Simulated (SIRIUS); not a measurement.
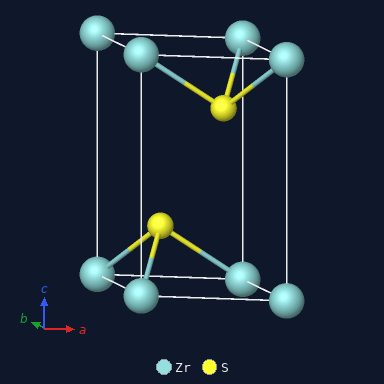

System: ZrS₂, space group P-3m1 (No. 164). The picture shows the conventional cell.

Structure:
```xyz
3
Lattice="3.6914 0.0000 0.0000 -1.8457 3.1968 0.0000 0.0000 0.0000 6.0411" Properties=species:S:1:pos:R:3 pbc="T T T"
Zr    0.0000    0.0000    0.0000
S     0.0000    2.1312    1.4372
S     1.8457    1.0656    4.6038
```

Method: all-electron LAPW DFT, no spin polarisation; energies at scaled volumes of the given cell, shape and fractions fixed, counted from the fit's minimum, third-order Birch-Murnaghan fit (SIRIUS 7.12.0). Level: PBE.

```
         setting                                                              value
          k mesh                                                              8×8×5
     occupations                                                        Fermi–Dirac
  smearing width                                                            0.05 eV
      potentials                                               all electron FP LAPW
program settings  basis apw+lo standard, gk cutoff 3.58 1/bohr, pw cutoff 20 1/bohr
```

Describe the result: the energy against volume. The volume takes the values 22.34, 22.81, 23.29, 23.76, 24.24, 24.71, 25.19 Å³/atom.

A third-order Birch–Murnaghan fit gives V0 = 23.90 Å³/atom, B0 = 87.6 GPa and B′ = 4.1. The energy is 31.14 meV/atom at volume 22.34 Å³/atom and 17.48 meV/atom at 25.19 Å³/atom; the lowest computed point is at volume 23.76 Å³/atom (0.19 meV/atom), in a single well.

```
volume (Å³/atom)  energy (meV/atom)
           22.34              31.14
           22.81              14.54
           23.29               4.41
           23.76               0.19
           24.24               1.32
           24.71               7.23
           25.19              17.48
```

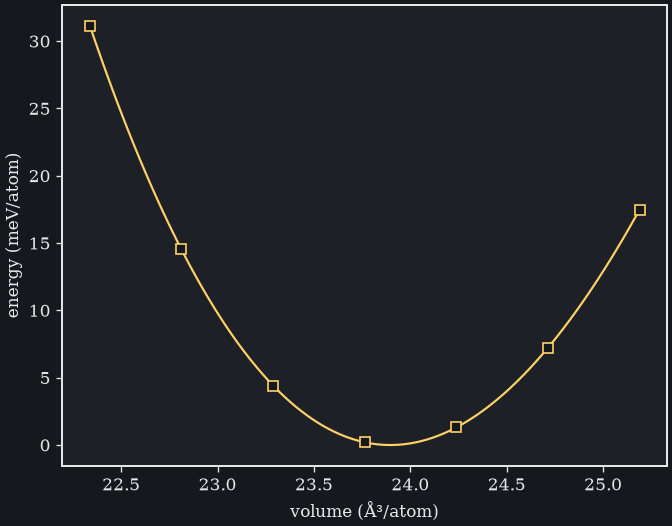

Keep in mind: the atomic fractions, and in a volume scan the shape, are frozen while scaling, which makes layered, chain and framework solids too stiff.

The PBE equation of state behind this (3 atoms in its input) took 14 min (wall time) on one thread of Arm Neoverse V2. The host was shared with other jobs.
